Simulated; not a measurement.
# YCuO2: relaxation and properties

This session takes YCuO2 and sets out to find the equilibrium cell, see whether it has a gap, which orbitals make up the states near it and how charge is shared and get the carriers' masses.

Program: an electronic-structure code. Level of theory: DFT r2SCAN, scalar-relativistic, plane waves, PAW. These are calculated values, not measurements.

## (1) Starting point

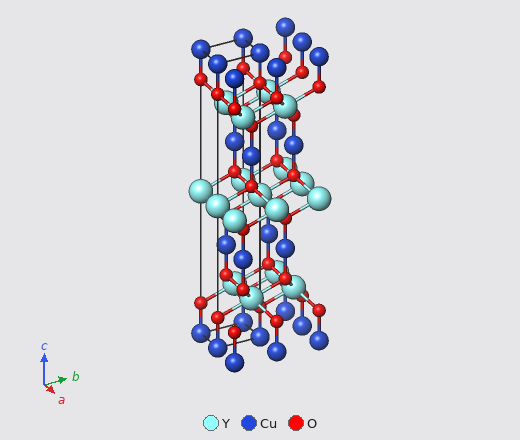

Start, viewed slightly off an axis; yttrium light teal, copper blue, oxygen red. 2×2×1 cells are drawn. Atoms on the faces are drawn again on the opposite ones. The cell drawn here is the conventional one.

As a file:

```xyz
4
Lattice="1.7653 1.0192 5.6727 -1.7653 1.0192 5.6727 0.0000 -2.0384 5.6727" Properties=species:S:1:pos:R:3 pbc="T T T"
Y     0.0000    0.0000    8.5091
Cu    0.0000    0.0000    0.0000
O     0.0000    0.0000    1.8114
O     0.0000    0.0000   15.2068
```

The structure comes from the Materials Project (structure only).

## (2) A first look at the start

input.yaml reads:

```yaml
crystal:
  lattice:
    - [1.7653291805, 1.0192132776, 5.672733472]
    - [-1.7653291805, 1.0192132776, 5.672733472]
    - [0.0, -2.0384265552, 5.672733472]
  atoms:
    - { symbol: "Y", position: [0.5, 0.5, 0.5] }
    - { symbol: Cu, position: [0.0, 0.0, 0.0], spin: 1.0 }
    - { symbol: O, position: [0.10644023, 0.10644023, 0.10644023] }
    - { symbol: O, position: [0.89355977, 0.89355977, 0.89355977] }
basis:
  ecutwfc: 500
kpoints:
  mp_grid: { grid: [6, 6, 6] }
hamiltonian:
  xc: r2scan
scf:
  occupations: { method: gaussian, width: 0.1 }
  lower_state_search: "off"
output:
  forces: true
  stress: true
  eigenvalues: true
  populations: true
magnetization:
  spin_polarized: true
```

Standard output, shortened:

```text
Warning: RAYON_NUM_THREADS=1 ignored (pool sized by the plan → 1); use --threads N
[...]
Pseudopotentials: kind: paw
Pseudopotential: Y, paw, valence charge 11, recommended cutoff 500 eV (meta_gga), Y.paw
Pseudopotential: Cu, paw, valence charge 19, recommended cutoff 500 eV (meta_gga), Cu.paw
Pseudopotential: O, paw, valence charge 6, recommended cutoff 500 eV (meta_gga), O.paw
Functional definition: r2SCAN
[...]
Crystal: 4 atoms, lattice volume = 61.240 Å³
Basis set: ecut = 500 eV, 1533 PW (Γ), FFT grids on a1−a3, a2−a3, a3, exchange–correlation on 108×108×180 points (64 copies of the dense FFT grid, shifted against one another)
Bands: 26, of which v1, the nominal top of the filled ones, is band 21 counted from 1 (20 counted from 0)
Symmetry: 12 space group operations
Space group: R-3m (ITA 166), of the structure as read, at distance tolerance 3.9e-5 Å
Magnetic group: BNS 166.97 (UNI 1327), of the structure as read, at distance tolerance 3.9e-5 Å
k-points: 32 of 216
[...]
Starting moments: Σ|m| = 1 μB on 1 of 4 sites
[...]
SCF iter   1: F=-11632.842389 eV  HF=-11632.856023 eV  |F-HF|=1.36e-2  |Δ(HF+E_count)|=         —  Δρ=6.58e-2 (↑5.28e-2 ↓6.58e-2)  dr2=1.24e0  dr2_τ=5.70e-2  dr2_m=1.68e0  M=0.000 μB ∫|m|=0.226 μB  β_m=0.30  ethr=2.93e-3  ⟨swp⟩=1.0  Hψ=9067  notcnv=0
[...]
spin=Collinear: Resta preconditioning applied to the charge; magnetization (m = ρ↑ − ρ↓) channel mixes plain (no charge-response kernel on spin).
[...]
WARN: the starting moments were not kept: the SCF closed with an absolute magnetisation of 8.3e-6 μB, where they sum to 1 μB in size (1 site). That is at most 0.1 of that sum. Measured as dr2_m measures the in/out step, that magnetisation stands 2.0e-11 eV from none, at or under the [...]
this state was not tested for a lower state beside it, because the mixer in use, unlike msr1, does not test its closes by its own steps (another_mixer; see scf.mixing.algorithm and scf.lower_state_search)
SCF converged after 18 iterations
Magnetization: 0.0000 μB (21.0000 up, 21.0000 down)
Absolute magnetization: 0.0000 μB (∫|ρ↑−ρ↓|, with the PAW one-centre terms)
Spin contamination: 0.0000 ħ² per cell (⟨S²⟩ above its minimum at these occupations)
Per-site moments (μB) at R_I (Å): [(-2.8394277465444946e-7, 0.9411597903990723), (3.0824006765167977e-7, 0.7472112311668685), (1.8240677717508527e-6, 0.7472112311668685), (1.8240677716326901e-6, 0.7472112311668687)]
Free energy (F): -11633.316191 eV
[...]
E sigma→0 (E₀):  -11633.316191 eV
Fermi energy:    9.857010 eV
[...]
--- Forces (eV/Å), atoms counted from 1 ---
  atom   1  Y     -0.00000000    -0.00000000     0.00000000
  atom   2  Cu     0.00000000     0.00000000     0.00000000
  atom   3  O      0.00000000     0.00000000    -0.05412409
  atom   4  O      0.00000000    -0.00000000     0.05412409
[...]
--- Stress (GPa, compression-positive) ---
        0.132446       0.000000       0.000000
        0.000000       0.132446       0.000000
        0.000000       0.000000      -0.387872
  P = ⅓ Tr σ = -0.0410 GPa (-0.410 kbar)
--- Band table (eV; the first three rows and the last of 64) ---
[... band rows left out ...]
[...]
--- Löwdin populations: 4 sites ---
  site symbol       q [e]    m [muB]
     0      Y      9.8516    -0.0000
     1     Cu     18.3717    -0.0000
     2      O      6.8157     0.0000
     3      O      6.8157     0.0000
  spilling = 0.003459 (of n_electrons = 42.000000)
```

Run time: 39 s. Hardware: 1 thread of an Arm CPU, shared host; peak memory 0.55 GiB.

Site by site:

```
atom  Löwdin electrons
  Y1              9.85
 Cu2             18.37
  O3              6.82
  O4              6.82
```

The probe gives pressure 0.0 GPa, largest force 0.05 eV/Å, gap on this mesh 2.92 eV. By this gap the next run takes a mesh of 9×9×9 and a smearing of 0.02 eV.

## (3) Full relaxation

input.yaml reads:

```yaml
crystal:
  lattice:
    - [1.7653291805, 1.0192132776, 5.672733472]
    - [-1.7653291805, 1.0192132776, 5.672733472]
    - [0.0, -2.0384265552, 5.672733472]
  atoms:
    - { symbol: "Y", position: [0.5, 0.5, 0.5] }
    - { symbol: Cu, position: [0.0, 0.0, 0.0] }
    - { symbol: O, position: [0.10644023, 0.10644023, 0.10644023] }
    - { symbol: O, position: [0.89355977, 0.89355977, 0.89355977] }
basis:
  ecutwfc: 500
kpoints:
  mp_grid: { grid: [9, 9, 9] }
hamiltonian:
  xc: r2scan
scf:
  occupations: { method: gaussian, width: 0.02 }
output:
  forces: true
  stress: true
  eigenvalues: true
relax:
  adjacent_minimum: "off"
  f_tol: 0.005
  max_steps: 80
  cell: { stress_tol: 0.05 }
```

Standard output:

```text
Warning: RAYON_NUM_THREADS=1 ignored (pool sized by the plan → 1); use --threads N
basis.fft_grid_basis auto: the FFT boxes are laid along the combinations [[1, 0, -1], [0, 1, -1], [0, 0, 1]] of the cell's own vectors, 3.531, 3.531 and 6.028 Å long. The dense box has 27×27×45 points. Along the cell's own vectors, as sized, it would have 45×45×45, 2.78 times as many. Of the 12 symmetry operations that the crystal satisfies within crystal.symmetry.tolerance (time reversal apart; of a slab, those that keep its plane) the dense box along the cell's own vectors carries 12, and the one as laid loses 8 of those. basis.fft_grid_basis: typed keeps the cell's own vectors: state it where this run's energies or levels are differenced outside the engine with another run's, or held beside a run that keeps those vectors.
Engine: dft, aarch64-unknown-linux-gnu
[... 5 set-up lines as earlier in the session ...]
  parameter k0 = 0.174
  parameter k1 = 0.065
  parameter a1 = 4.9479
  exchange = r2scan_x(k0 = k0, k1 = k1, a1 = a1)
  correlation = r2scan_c
Crystal: 4 atoms, lattice volume = 61.240 Å³
Basis set: ecut = 500 eV, 1533 PW (Γ), FFT grids on a1−a3, a2−a3, a3, exchange–correlation on 108×108×180 points (64 copies of the dense FFT grid, shifted against one another)
Bands: 26, of which v1, the nominal top of the filled ones, is band 21 counted from 1 (20 counted from 0)
[... 2 set-up lines as earlier in the session ...]
k-points: 85 of 729
Non-local potential: Y, projectors of the file, l = 0: 3, l = 1: 2, l = 2: 2, l = 3: 1
Non-local potential: Cu, projectors of the file, l = 0: 3, l = 1: 2, l = 2: 3, l = 3: 1
Non-local potential: O, projectors of the file, l = 0: 2, l = 1: 2, l = 2: 1
PAW form: soft (Blöchl's): semilocal exchange-correlation on the pseudo side does not see the compensation charge
PAW frozen core: Y, regenerated for the run's functional (the file was generated under x = pbe(κ = 0.804, μ = 0.2195149727645171), c = pbe(β = 0.06672455060314922))
PAW frozen core: Cu, regenerated for the run's functional (the file was generated under x = pbe(κ = 0.804, μ = 0.2195149727645171), c = pbe(β = 0.06672455060314922))
PAW frozen core: O, regenerated for the run's functional (the file was generated under x = pbe(κ = 0.804, μ = 0.2195149727645171), c = pbe(β = 0.06672455060314922))
PAW one-centre angular grid: Y, 590 points (default); XC on 160 Gauss nodes
PAW one-centre angular grid: Cu, 590 points (default); XC on 160 Gauss nodes
PAW one-centre angular grid: O, 302 points (default); XC on 160 Gauss nodes
Initial density: superposition of atomic densities (neutral atoms: chi_scale 0, normalization atom), corrected by the library's trained network
Initial wavefunctions: pseudopotential atomic-orbital guess
Functional: x = r2scan, c = r2scan; τ floored in thin density (d = 2e-4 eV/Å³)
SCF iter   1: F=—  HF=-11633.270737 eV  |F-HF|=—  |Δ(HF+E_count)|=         —  Δρ=2.18e-2  dr2=2.06e-1  dr2_τ=1.38e-1  ethr=1.77e-3  ⟨swp⟩=6.0  Hψ=8839  notcnv=0
preconditioner: auto → Resta (q_TF=auto, 2.562 Å⁻¹)  ε∞=4.8  [insulator: Δε(μ)=3.150 eV  Ē_g=13.839 eV  σ=0.020 eV  W_gap=1.00  n_scr=22 (ndim 8)  ℏωp=26.8 eV  f_vac=0.037  D(μ)=0.00/eV (n_scr^D=0)  ε∞_Penn≈4.8]
SCF iter   2: F=—  HF=-11633.345972 eV  |F-HF|=—  |Δ(HF+E_count)|=   7.52e-2  Δρ=1.70e-2  dr2=9.74e-2  dr2_τ=1.88e-3  ethr=4.89e-4  ⟨swp⟩=2.8  Hψ=4958  notcnv=0  defer=85
SCF iter   3: F=—  HF=-11633.318585 eV  |F-HF|=—  |Δ(HF+E_count)|=   2.74e-2  Δρ=5.28e-3  dr2=1.34e-2  dr2_τ=4.80e-4  ethr=2.32e-4  ⟨swp⟩=2.0  Hψ=3999  notcnv=0  defer=85
SCF iter   4: F=—  HF=-11633.316197 eV  |F-HF|=—  |Δ(HF+E_count)|=   2.39e-3  Δρ=1.32e-3  dr2=6.97e-4  dr2_τ=7.03e-5  ethr=3.18e-5  ⟨swp⟩=2.0  Hψ=3230  notcnv=0  defer=85
SCF iter   5: F=—  HF=-11633.316218 eV  |F-HF|=—  |Δ(HF+E_count)|=   2.13e-5  Δρ=6.40e-4  dr2=1.33e-4  dr2_τ=5.45e-6  ethr=1.66e-6  ⟨swp⟩=2.0  Hψ=3291  notcnv=0  defer=85
SCF iter   6: F=—  HF=-11633.316238 eV  |F-HF|=—  |Δ(HF+E_count)|=   2.00e-5  Δρ=1.07e-4  dr2=5.21e-6  dr2_τ=8.18e-7  ethr=3.16e-7  ⟨swp⟩=2.1  Hψ=3144  notcnv=0  defer=85
SCF iter   7: F=—  HF=-11633.316234 eV  |F-HF|=—  |Δ(HF+E_count)|=   3.52e-6  Δρ=4.61e-5  dr2=8.48e-7  dr2_τ=2.23e-8  ethr=1.24e-8  ⟨swp⟩=2.1  Hψ=3021  notcnv=0  defer=85
SCF iter   8: F=-11633.316235 eV  HF=-11633.316235 eV  |F-HF|=4.74e-8  |Δ(HF+E_count)|=   2.53e-7  Δρ=1.12e-5  dr2=7.61e-8  dr2_τ=3.64e-9  ethr=2.38e-10  ⟨swp⟩=7.5  Hψ=9905  notcnv=0
SCF 1 converged in 8 iterations: F = -11633.316235 eV  dr2 = 7.61e-8
relax step   1: F+E_penalty+E_count = -11633.31623470 eV  Δ(F+E_penalty+E_count) = +0.000e0 eV  max|allowed force component| = 5.392e-2 eV/Å  Δτ_max = 0.0000 Å  P = -0.041 GPa  Ω = 61.240 Å³  (8 SCF iters, dr2 threshold 1.00e-7 eV, accepted)
Crystal: 4 atoms, lattice volume = 61.296 Å³
Initial density: handed on by an earlier stage of this run
Initial wavefunctions: those handed on with the density
iter 1 solved again at ethr=2.00e-8 eV; its pass at ethr=3.10e-3 eV (dr2=8.42e-6 eV) is discarded
SCF iter   1: F=—  HF=-11633.316251 eV  |F-HF|=—  |Δ(HF+E_count)|=         —  Δρ=1.05e-4  dr2=1.04e-5  dr2_τ=6.73e-5  ethr=2.00e-8  ⟨swp⟩=2.1  Hψ=11511  notcnv=0
preconditioner: auto → Resta (q_TF=auto, 2.562 Å⁻¹)  ε∞=4.9  [insulator: Δε(μ)=3.023 eV  Ē_g=13.637 eV  σ=0.020 eV  W_gap=1.00  n_scr=22 (ndim 8)  ℏωp=26.8 eV  f_vac=0.044  D(μ)=0.00/eV (n_scr^D=0)  ε∞_Penn≈4.9]
SCF iter   2: F=—  HF=-11633.316307 eV  |F-HF|=—  |Δ(HF+E_count)|=   5.56e-5  Δρ=1.53e-4  dr2=9.44e-6  dr2_τ=9.07e-8  ethr=2.00e-8  ⟨swp⟩=2.0  Hψ=3996  notcnv=0
SCF iter   3: F=—  HF=-11633.316305 eV  |F-HF|=—  |Δ(HF+E_count)|=   1.36e-6  Δρ=4.95e-5  dr2=2.63e-6  dr2_τ=6.15e-8  ethr=2.00e-8  ⟨swp⟩=2.4  Hψ=3297  notcnv=0
SCF iter   4: F=—  HF=-11633.316305 eV  |F-HF|=—  |Δ(HF+E_count)|=   5.23e-7  Δρ=2.48e-5  dr2=4.74e-7  dr2_τ=3.23e-8  ethr=6.26e-9  ⟨swp⟩=2.0  Hψ=3067  notcnv=0
SCF iter   5: F=-11633.316304 eV  HF=-11633.316305 eV  |F-HF|=5.48e-8  |Δ(HF+E_count)|=   1.02e-7  Δρ=1.40e-5  dr2=9.05e-8  dr2_τ=3.76e-9  ethr=9.00e-10  ⟨swp⟩=4.1  Hψ=7317  notcnv=0
SCF 2 converged in 5 iterations: F = -11633.316304 eV  dr2 = 9.05e-8
relax step   2: F+E_penalty+E_count = -11633.31630446 eV  Δ(F+E_penalty+E_count) = -6.976e-5 eV  max|allowed force component| = 2.580e-2 eV/Å  Δτ_max = 0.0005 Å  P = -0.131 GPa  Ω = 61.296 Å³  energy of the carried Pulay correction = -3.371e-5 eV  (5 SCF iters, dr2 threshold 3.78e-7 eV, accepted)
Crystal: 4 atoms, lattice volume = 61.239 Å³
iter 1 solved again at ethr=7.57e-8 eV; its pass at ethr=3.10e-3 eV (dr2=3.18e-5 eV) is discarded
SCF iter   1: F=—  HF=-11633.316359 eV  |F-HF|=—  |Δ(HF+E_count)|=         —  Δρ=2.94e-4  dr2=3.11e-5  dr2_τ=8.66e-5  ethr=7.57e-8  ⟨swp⟩=2.1  Hψ=11372  notcnv=0
preconditioner: auto → Resta (q_TF=auto, 2.562 Å⁻¹)  ε∞=4.9  [insulator: Δε(μ)=3.019 eV  Ē_g=13.643 eV  σ=0.020 eV  W_gap=1.00  n_scr=22 (ndim 8)  ℏωp=26.8 eV  f_vac=0.044  D(μ)=0.00/eV (n_scr^D=0)  ε∞_Penn≈4.9]
SCF iter   2: F=—  HF=-11633.316398 eV  |F-HF|=—  |Δ(HF+E_count)|=   3.87e-5  Δρ=1.79e-4  dr2=1.03e-5  dr2_τ=3.26e-7  ethr=7.40e-8  ⟨swp⟩=2.0  Hψ=3995  notcnv=0
SCF iter   3: F=—  HF=-11633.316395 eV  |F-HF|=—  |Δ(HF+E_count)|=   3.49e-6  Δρ=7.18e-5  dr2=2.30e-6  dr2_τ=4.99e-8  ethr=2.46e-8  ⟨swp⟩=2.0  Hψ=3992  notcnv=0
SCF iter   4: F=-11633.316394 eV  HF=-11633.316394 eV  |F-HF|=3.80e-8  |Δ(HF+E_count)|=   3.89e-7  Δρ=1.71e-5  dr2=1.31e-7  dr2_τ=1.02e-8  ethr=5.69e-10  ⟨swp⟩=3.0  Hψ=7973  notcnv=0
SCF 3 converged in 4 iterations: F = -11633.316394 eV  dr2 = 1.31e-7
relax step   3: F+E_penalty+E_count = -11633.31639409 eV  Δ(F+E_penalty+E_count) = -8.963e-5 eV  max|allowed force component| = 4.136e-3 eV/Å  Δτ_max = 0.0007 Å  P = +0.008 GPa  Ω = 61.239 Å³  energy of the carried Pulay correction = +2.695e-7 eV  (4 SCF iters, dr2 threshold 2.39e-7 eV, accepted)
Initial wavefunctions: pseudopotential atomic-orbital guess (no wavefunctions were taken with the density)
iter 1 solved again at ethr=8.73e-8 eV; its pass at ethr=3.10e-3 eV (dr2=3.67e-5 eV) is discarded
SCF iter   1: F=—  HF=-11633.316385 eV  |F-HF|=—  |Δ(HF+E_count)|=         —  Δρ=1.80e-5  dr2=1.39e-7  dr2_τ=1.32e-8  ethr=8.73e-8  ⟨swp⟩=3.0  Hψ=14827  notcnv=0
preconditioner: auto → Resta (q_TF=auto, 2.562 Å⁻¹)  ε∞=4.9  [insulator: Δε(μ)=3.022 eV  Ē_g=13.643 eV  σ=0.020 eV  W_gap=1.00  n_scr=22 (ndim 8)  ℏωp=26.8 eV  f_vac=0.044  D(μ)=0.00/eV (n_scr^D=0)  ε∞_Penn≈4.9]
SCF iter   2: F=—  HF=-11633.316385 eV  |F-HF|=—  |Δ(HF+E_count)|=   9.08e-7  Δρ=1.29e-5  dr2=6.04e-8  dr2_τ=3.52e-9  ethr=3.31e-10  ⟨swp⟩=2.1  Hψ=3201  notcnv=0
SCF iter   3: F=—  HF=-11633.316385 eV  |F-HF|=—  |Δ(HF+E_count)|=   1.80e-8  Δρ=8.85e-6  dr2=3.30e-8  dr2_τ=1.07e-9  ethr=1.44e-10  ⟨swp⟩=2.0  Hψ=3995  notcnv=0
SCF iter   4: F=—  HF=-11633.316385 eV  |F-HF|=—  |Δ(HF+E_count)|=  5.20e-10  Δρ=5.91e-6  dr2=1.60e-8  dr2_τ=2.72e-10  ethr=7.85e-11  ⟨swp⟩=2.0  Hψ=3965  notcnv=0
SCF iter   5: F=—  HF=-11633.316385 eV  |F-HF|=—  |Δ(HF+E_count)|=   1.46e-9  Δρ=2.00e-6  dr2=2.38e-9  dr2_τ=1.94e-10  ethr=3.82e-11  ⟨swp⟩=2.0  Hψ=3018  notcnv=0
SCF iter   6: F=—  HF=-11633.316385 eV  |F-HF|=—  |Δ(HF+E_count)|=  4.22e-10  Δρ=5.31e-7  dr2=1.65e-10  dr2_τ=4.33e-12  ethr=5.66e-12  ⟨swp⟩=2.0  Hψ=2952  notcnv=0
SCF iter   7: F=-11633.316385 eV  HF=-11633.316385 eV  |F-HF|=1.09e-11  |Δ(HF+E_count)|=  1.35e-10  Δρ=1.95e-7  dr2=1.49e-11  dr2_τ=3.71e-12  ethr=1.00e-12  ⟨swp⟩=3.1  Hψ=9033  notcnv=0
SCF 4 converged in 7 iterations: F = -11633.316385 eV  dr2 = 1.49e-11
relax step   4: F+E_penalty+E_count = -11633.31638460 eV  Δ(F+E_penalty+E_count) = +9.492e-6 eV  max|allowed force component| = 4.094e-3 eV/Å  Δτ_max = 0.0000 Å  P = +0.010 GPa  Ω = 61.239 Å³  stress off target by 1.43e-2 GPa  SCF on the basis re-selected at this cell (its energy is not comparable with the rows above)  (7 SCF iters)
basis re-selected at this cell: Δ(F+E_penalty+E_count) = +9.492e-6 eV, ΔP = +0.001 GPa vs the last step (what re-selecting the basis moved, of the pressure what is left beyond the Pulay correction that the steps carried, after the strain that the cell walked since its last selection, with what the two solves' SCF thresholds leave and, on support functions, any second-order correction that the steps lacked; it is no measure of the basis error at this ecutwfc). This SCF's stress stands 1.43e-2 GPa from its target on what of the cell is left free (relax.cell.stress_tol is 5.00e-2 GPa) and its largest allowed force component is 4.09e-3 eV/Å (relax.f_tol is 5.00e-3 eV/Å): within both
SCF converged after 7 iterations
Free energy (F): -11633.316385 eV
Harris-Foulkes:  -11633.316385 eV  (|F-HF|=1.09e-11)
Internal energy: -11633.316385 eV  (E = F + TS)
E sigma→0 (E₀):  -11633.316385 eV
Fermi energy:    9.908430 eV
--- Per-component energies (eV) ---
  E_band       = -645.986023
  E_kinetic    = 958.645041
  E_local      = -6829.659121  (includes V_loc(G=0)·N_el)
  E_nonlocal   = 544.155866
  E_hartree    = 2912.671453
  E_xc         = -399.263460
  E_vxc        = -558.870772  (∫ρ·V_xc dr)
  E_paw        = -4843.009670  (= ΣΔE_a)
  E_vpaw       = -620.273408  (= ΣTr[D̂ρ^β])
  E_aug_tail   = 0.002104  (compensation charges beyond the density's cutoff)
  E_vtau       = 34.671088  (kinetic-family band-sum trace: ∫τ·v_τ [+ j·A + Jᵃ·Aᵃ] dr)
  E_ewald      = -3976.339653
  E_core_change = -0.518943  (= ΣΔE_core)
  E_smearing   = -0.000000  (= −TS)
  E_closure    = 0.000000  (closes the sum)
  Σ components = -11633.316385   (vs F -11633.316385, Δ=0.00e0)
--- Forces (eV/Å), atoms counted from 1 ---
  atom   1  Y      0.00000000     0.00000000     0.00000000
  atom   2  Cu     0.00000000    -0.00000000     0.00000000
  atom   3  O     -0.00000000     0.00000000     0.00409434
  atom   4  O      0.00000000     0.00000000    -0.00409434
  max |Σ_I F_I| component: 4.63e-18 eV/Å
--- Stress (GPa, compression-positive) ---
        0.007115       0.000000       0.000000
        0.000000       0.007115      -0.000000
        0.000000      -0.000000       0.014329
  P = ⅓ Tr σ = 0.0095 GPa (0.095 kbar)
--- Band table (eV; the first three rows and the last of 85) ---
  k-point 0: bands = ["-106.4033", "-62.4291", "-62.1572", "-62.1572", "-34.0821", "-14.0674", "-13.1756", "-13.1756", "-10.7549", "-9.2886", "2.2982", "3.8677", "3.8677", "5.2937", "6.1178", "6.1380", "6.1380", "7.2727", "7.2727", "7.6507", "7.6507", "11.4510", "13.6675", "13.6675", "14.6812", "15.6808"]
  k-point 1: bands = ["-106.4033", "-62.4291", "-62.1573", "-62.1572", "-34.0732", "-14.0177", "-13.4159", "-13.1952", "-10.5055", "-9.3923", "2.4199", "3.8431", "3.9552", "5.3609", "5.6469", "6.0194", "6.4934", "7.2638", "7.3075", "7.6939", "7.7011", "11.6383", "13.4759", "13.8520", "14.5836", "15.7697"]
  k-point 2: bands = ["-106.4033", "-62.4291", "-62.1576", "-62.1573", "-34.0507", "-13.9740", "-13.7952", "-13.2444", "-10.0646", "-9.6060", "2.7387", "3.8484", "4.1821", "4.9282", "5.5421", "5.7383", "6.8469", "7.2965", "7.3905", "7.8310", "7.8311", "11.9852", "13.2188", "14.3084", "14.3167", "15.8181"]
  k-point 84: bands = ["-106.4033", "-62.4291", "-62.1573", "-62.1572", "-34.0732", "-14.0425", "-13.4081", "-13.1953", "-10.3146", "-9.5956", "3.3395", "3.7281", "4.2537", "4.5300", "5.1803", "5.2934", "6.4105", "7.2653", "7.3106", "8.2065", "8.2612", "12.5679", "13.2227", "13.5678", "13.8018", "15.4339"]
--- Relaxed structure (3 steps of the walk, 3 accepted, 1 SCFs on fresh bases) ---
  F+E_penalty+E_count = -11633.31638460 eV   max|allowed force component| = 4.094e-3 eV/Å   (the final SCF, on the basis selected at the relaxed cell)
  cell:  # Å, volume = 61.2394 Å³
    - [1.7662127420779654, 1.0197234020848607, 5.667017424181974]
    - [-1.7662127420779654, 1.0197234020848607, 5.667017424181974]
    - [-7.492363820214367e-34, -2.039446804169721, 5.667017424181974]
  atoms:
    - { symbol: Y, position: [0.5, 0.5, 0.5] }
    - { symbol: Cu, position: [3.981774460514401e-21, 3.9817744605144056e-21, 3.9817744605143394e-21] }
    - { symbol: O, position: [0.10637095566904507, 0.10637095566904507, 0.10637095566904506] }
    - { symbol: O, position: [0.8936290443309548, 0.8936290443309548, 0.8936290443309547] }
```

Wall time 71 s (1 thread of an Arm CPU, shared host); peak memory 0.59 GiB.

Relaxation path:

```csv
step,energy from step 1 (eV/cell),largest force component (eV/Å),pressure (GPa),volume (Å³)
1,0.0000,0.0539,-0.04,61.24
2,-0.0001,0.0258,-0.13,61.30
3,-0.0002,0.0041,0.01,61.24
4,-0.0001,0.0041,0.01,61.24
```

Step 1 is the start. Step 4 repeats the geometry before it on a plane-wave basis chosen anew for that cell, so its energy need not be comparable with the rows above.

Lengths and angles in the start's conventional setting:

|  | before | after | change |
| --- | --- | --- | --- |
| a (Å) | 3.531 | 3.532 | +0.1 % |
| b (Å) | 3.531 | 3.532 | +0.1 % |
| c (Å) | 17.018 | 17.001 | -0.1 % |
| volume (Å³/atom) | 15.31 | 15.31 | 0.0 % |
| shortest distance (Å) | 1.811 | 1.808 | -0.2 % |
| space group (0.01 Å) | R-3m | R-3m | same |

Forces and stress were held to the start's 12 operations: a distortion of lower symmetry was not tested.

(Part 1 of 2 ends here.)
